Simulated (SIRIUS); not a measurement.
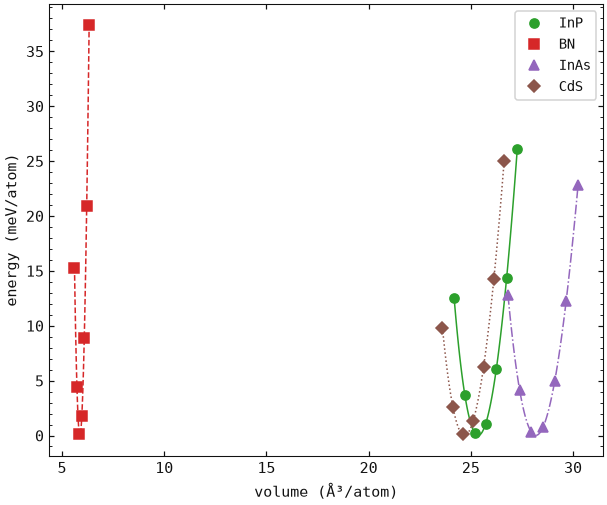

The plot gives the computed energy against volume, with one curve for each compound, for BN, CdS, InAs and InP (all in space group P6_3mc (No. 186)).

How it was computed, with SIRIUS 7.12.0: all-electron LAPW DFT, no spin polarisation; energies at scaled volumes of the given cell, shape and fractions fixed, counted from the fit's minimum, third-order Birch-Murnaghan fit. Level: PBEsol.

- occupations: Fermi–Dirac
- smearing width: 0.05 eV
- potentials: all electron FP LAPW

Settings that differ: InP: k mesh 7×7×4; BN: k mesh 12×12×6; InAs: k mesh 7×7×4; CdS: k mesh 7×7×4.

The numbers behind the figure:

InP:
```json
{"volume (Å³/atom)": "24.18", "energy (meV/atom)": "12.50"}
{"volume (Å³/atom)": "24.70", "energy (meV/atom)": "3.72"}
{"volume (Å³/atom)": "25.21", "energy (meV/atom)": "0.21"}
{"volume (Å³/atom)": "25.73", "energy (meV/atom)": "1.09"}
{"volume (Å³/atom)": "26.24", "energy (meV/atom)": "6.07"}
{"volume (Å³/atom)": "26.76", "energy (meV/atom)": "14.39"}
{"volume (Å³/atom)": "27.27", "energy (meV/atom)": "26.14"}
```

BN:
```json
{"volume (Å³/atom)": "5.6110", "energy (meV/atom)": "15.28"}
{"volume (Å³/atom)": "5.7303", "energy (meV/atom)": "4.44"}
{"volume (Å³/atom)": "5.8497", "energy (meV/atom)": "0.13"}
{"volume (Å³/atom)": "5.9691", "energy (meV/atom)": "1.77"}
{"volume (Å³/atom)": "6.0885", "energy (meV/atom)": "8.88"}
{"volume (Å³/atom)": "6.2079", "energy (meV/atom)": "20.90"}
{"volume (Å³/atom)": "6.3273", "energy (meV/atom)": "37.42"}
```

InAs:
```json
{"volume (Å³/atom)": "26.82", "energy (meV/atom)": "12.81"}
{"volume (Å³/atom)": "27.39", "energy (meV/atom)": "4.11"}
{"volume (Å³/atom)": "27.96", "energy (meV/atom)": "0.28"}
{"volume (Å³/atom)": "28.53", "energy (meV/atom)": "0.78"}
{"volume (Å³/atom)": "29.10", "energy (meV/atom)": "5.00"}
{"volume (Å³/atom)": "29.67", "energy (meV/atom)": "12.23"}
{"volume (Å³/atom)": "30.24", "energy (meV/atom)": "22.78"}
```

CdS:
```json
{"volume (Å³/atom)": "23.61", "energy (meV/atom)": "9.80"}
{"volume (Å³/atom)": "24.12", "energy (meV/atom)": "2.59"}
{"volume (Å³/atom)": "24.62", "energy (meV/atom)": "0.14"}
{"volume (Å³/atom)": "25.12", "energy (meV/atom)": "1.34"}
{"volume (Å³/atom)": "25.62", "energy (meV/atom)": "6.26"}
{"volume (Å³/atom)": "26.13", "energy (meV/atom)": "14.23"}
{"volume (Å³/atom)": "26.63", "energy (meV/atom)": "25.03"}
```

Caveats: the atomic fractions, and in a volume scan the shape, are frozen while scaling, which makes layered, chain and framework solids too stiff.

Run times: 4 timed runs behind this (PBEsol equation of state; inputs of 4 atoms) took 14 to 47 min of wall time each, on one thread of various Arm Neoverse and Intel Xeon processors. The hosts were shared, so the times are rough.
